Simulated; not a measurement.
Structure data:

```xyz
4
Lattice="3.4723 0.0000 0.0000 -1.7361 3.0071 0.0000 0.0000 0.0000 5.6898" Properties=species:S:1:pos:R:3 pbc="T T T"
In    0.0000    0.0000    0.0014
Ga    1.7361    1.0024    2.8065
N     1.7361    1.0024    0.8242
N     0.0000    0.0000    3.4323
```

Before looking at a picture, describe the arrangement of atoms.

Answer. The formula is InGaN₂. Space group P3m1 (No. 156), lattice primitive hexagonal. With Z = 1, the cell contains 1 In, 1 Ga, 2 N. The polyhedra are InN4 tetrahedra; they share corners. Each In atom has four N in a tetrahedral arrangement at 2.17 to 2.26 Å around it. Each Ga atom is coordinated by four N in a tetrahedral arrangement at 1.98 to 2.10 Å. N takes two kinds of site: 1c with three In and one Ga in a distorted tetrahedral arrangement (2.17 Å to In, 1.98 Å to Ga); 1a with three Ga and one In in a distorted tetrahedral arrangement (2.10 Å to Ga, 2.26 Å to In). The bonds build a three-dimensional framework.

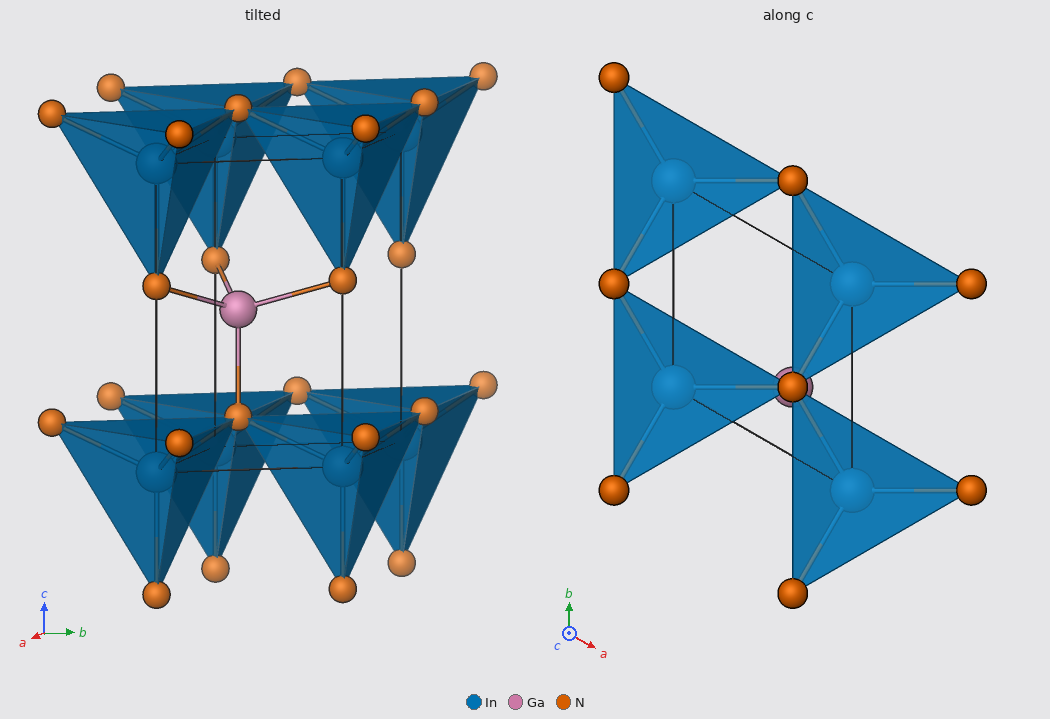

A polyhedral rendering, viewed slightly off an axis and along the c axis. Lines trace the edges of the conventional unit cell. A few atoms beyond the faces are included. Colours: indium blue, gallium pink, nitrogen orange.

The structure was taken from a structure listed in the Materials Project. The cell was then strained or its atoms displaced on purpose. It went into a calculation with the program.

At this level of theory the cell isn't at rest (stretched, at -14 GPa), so its distances can differ from those at equilibrium, the more so the softer the solid.

Time and hardware: the HSE06 single point behind this (4 atoms in its input) took 3.1 min of wall time on 4 threads of Intel Xeon at 2.5 GHz (Skylake/Cascade Lake), with a peak memory of 2 GiB. The command was `dft run input.yaml --threads 4 --pin off --max-ram 4608MiB --backend cpu --events-out ev --progress --plain --runs-dir out`. The host was shared, so the time is rough. The program was a development build.
